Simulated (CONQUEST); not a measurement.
**A series of single points on YB2**

System: YB2 (P6/mmm, 6 atoms in the cell).
Method: Kohn-Sham DFT of a periodic cell, PBE, PseudoDojo NC PBE, no spin polarisation (CONQUEST 1.3).

The 7 runs differ only in the geometry, by an even scaling of the cell at fixed fractional positions. The structure derives from an entry of the Crystallography Open Database.

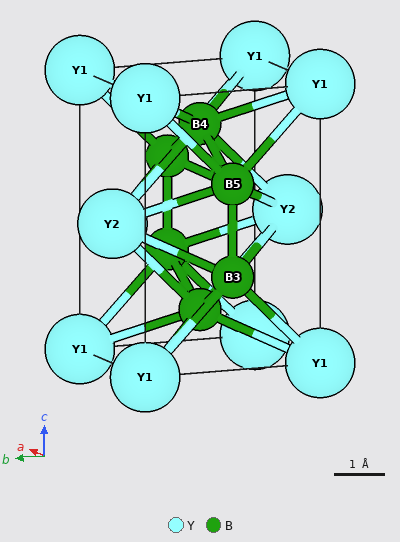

Figure 1. The structure of run 4 (ball-and-stick view of the cell of the calculation, seen at an oblique angle; atoms are numbered from 1 in the order of the input).

### Input of run 4
```
IO.Title YB2
IO.Coordinates coords.dat
IO.FractionalAtomicCoords T
IO.Iprint 2
IO.Iprint_init 1
General.NumberOfSpecies 2
General.PseudopotentialType hamann
AtomMove.TypeOfRun static
AtomMove.FullStress T
Grid.PointsAlongX 32
Grid.PointsAlongY 36
Grid.PointsAlongZ 60
DM.SolutionMethod diagon
Diag.MPMesh T
Diag.GammaCentred T
Diag.MPMeshX 5
Diag.MPMeshY 5
Diag.MPMeshZ 3
Diag.kT 0.00183747
minE.SCTolerance 1e-6
SC.MaxIters 100
IO.AtomChargeOutput T
%block ChemicalSpeciesLabel
1 88.910 Y
2 10.810 B
%endblock
```

Command:
```bash
Conquest
```

Run 6 has the same physical settings and fractional positions; its lattice vectors (Å) are:
```
   3.347681    0.000000    0.000000
   0.000000    3.897118    0.000000
   0.000000    0.000000    5.798354
```

### Results, with one run withheld

```tsv
run	volume per atom (Å³)	free energy per atom, from the lowest run given (meV)	pressure (GPa)
1	11.396	23.57	11.23
2	11.638	9.85	6.94
3	11.880	2.22	3.20
4	12.123	0.00	−0.21
5	12.365	2.92	−3.51
6	12.608	?	?
7	12.850	21.88	−8.95
```

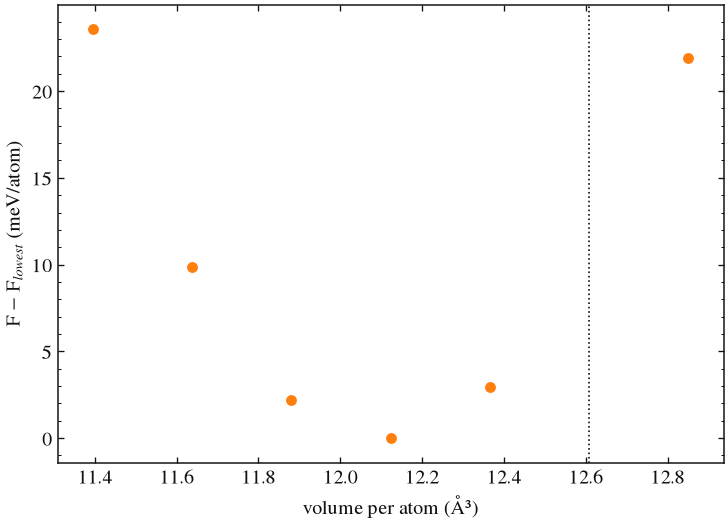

Figure 2. Free energy per atom of the runs given; the dotted line marks run 6.

What should run 6 give?

A cubic polynomial in V^(−2/3) (the Birch–Murnaghan form), fitted to the 6 runs given, misses them by at most 0.04 meV per atom. With x = V^(−2/3) − 0.19051 Å⁻², it reads F = 0.26792 + 624.96 x + 3.9295e+05 x² − 2.2066e+05 x³ (meV per atom). At run 6 it gives 10.34 meV per atom, and the run itself gives 10.33. The slope of the fit gives a pressure −dF/dV of −6.32 GPa there, and the run prints −6.23 GPa. The two needn't agree exactly: the fit is approximate, and the printed stress carries an error of its own. The fit has its minimum at 12.102 Å³ per atom, where V d²F/dV² gives 167 GPa. Cell shape and fractional positions are held, so this is the stiffness under even scaling; the relaxed bulk modulus wasn't computed.

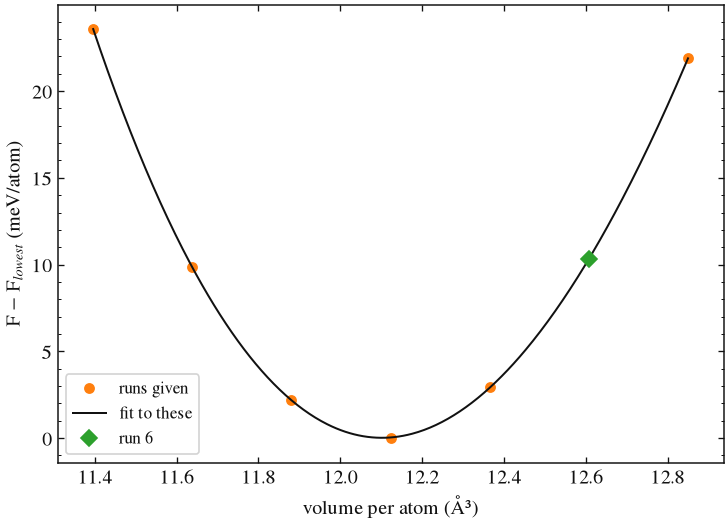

Figure 3. The fit and the withheld run.

### Some lines of the output (run 6)
```
[...]
          DFT Total Energy                 :       -93.435851826765813 Ha
          Free Energy (E-TS)               :       -93.451905925437032 Ha
          DFT Total Energy                 :       -93.451093058721796 Ha
          Free Energy (E-TS)               :       -93.451860275491185 Ha
          DFT Total Energy                 :       -93.451211351209423 Ha
          Free Energy (E-TS)               :       -93.451815507809556 Ha
          DFT Total Energy                 :       -93.451293895860601 Ha
          Free Energy (E-TS)               :       -93.451814810669504 Ha
          DFT Total Energy                 :       -93.451295750409344 Ha
          Free Energy (E-TS)               :       -93.451814425180785 Ha
          DFT Total Energy                 :       -93.451295298262835 Ha
      | Free Energy as E-TS      =       -93.451814425180785 Ha
      |* DFT total energy        =       -93.451295298262835 Ha
    force: Average pressure:     -6.23301360 GPa
```

Notes: With a small basis of atomic orbitals these values can differ much from converged plane-wave results.

Time and hardware: 7 timed runs behind this (PBE equation of state) took 64 to 73 s of wall time each (median 67 s), on one thread of Intel Xeon 6975P-C (Granite Rapids). The hosts were shared with other jobs, which can slow a run.
